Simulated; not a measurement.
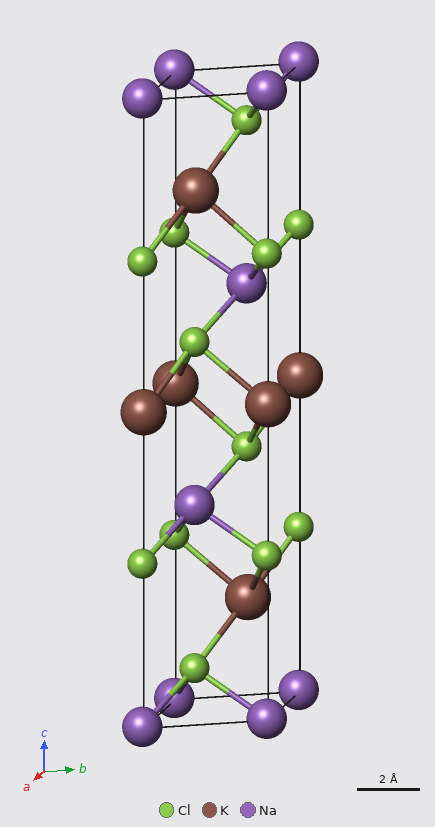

An orthographic ball-and-stick view of the structure, slightly off an axis. Atoms at the boundary of the drawn cell (a repeat of the simulation cell) (the box) are drawn once for each face, edge or corner they touch.

KNaCl2, a = 4.17 Å, b = 4.17 Å, c = 20.85 Å, α = 90.00°, β = 90.00°, γ = 120.00°.

Setup: unnamed code, DFT PBE, scalar-relativistic, plane waves, PAW; a 420 eV plane-wave basis, k-points about 0.29 Å⁻¹ apart, Gaussian smearing of 0.02 eV, no spin polarisation.

**What is the band gap, if any?**

An insulator at this level, with a gap of 5.12 eV on the k-mesh (the true edges may lie between mesh points, so the gap can be somewhat smaller).

**State the hydrostatic pressure.**

The computed pressure is 1.1 GPa (compressed: it would expand).

The starting point was a structure listed in the Materials Project. The cell was then strained or its atoms displaced on purpose. It went into a calculation with the program.

Cost: the PBE single point behind this (4 atoms in its input) took 11 s (wall time) on one thread (processor not recorded). The program was a development build.
